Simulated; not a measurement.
Cell and atoms:

```
CELL_PARAMETERS angstrom
4.25197 0.00000 0.00000
0.00000 4.25197 0.00000
0.00000 0.00000 4.25197
ATOMIC_POSITIONS crystal
Ba 0.00000 0.00000 0.00000
Cd 0.50000 0.50000 0.50000
```

Question: Characterise the structure given above.

Answer: The solid is BaCd. The atoms follow space group Pm-3m (No. 221); the Bravais lattice is primitive cubic. The prototype is caesium chloride (CsCl, B2) type. Cell content 1 Ba, 1 Cd; Z = 1. The coordination shell of Ba holds eight Cd in a cubic arrangement at 3.68 Å. The Cd atoms are each bonded to eight Ba in a cubic arrangement at 3.68 Å. The bonds build a three-dimensional framework.

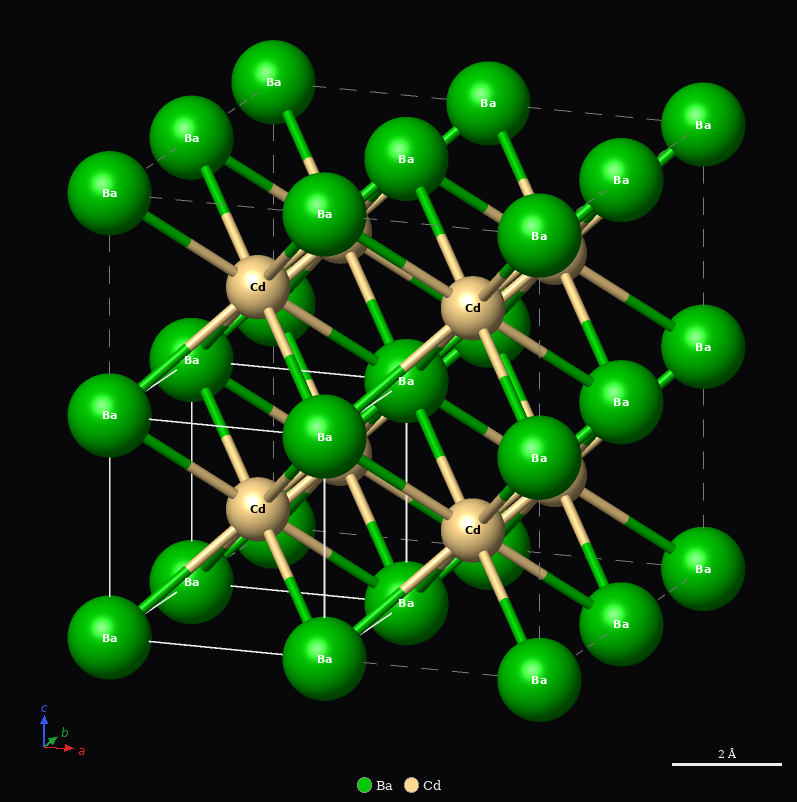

Drawn in the ball-and-stick manner and seen slightly off an axis. The picture spans 2×2×2 cells, one conventional unit cell being drawn with solid lines. Colours: barium green, cadmium orange.

Provenance: a structure listed in the Materials Project. Earlier steps of the study may have refined or changed the cell and positions. A calculation with the program used it as input.

Time and hardware: the PBE single point behind this (2 atoms in its input) took 3.1 s on one thread (processor not recorded). Launch command: `dft run input.yaml --threads 1 --pin off --max-ram 1331MiB --backend cpu --events-out ev --progress --plain --runs-dir out`. The program was a development build.
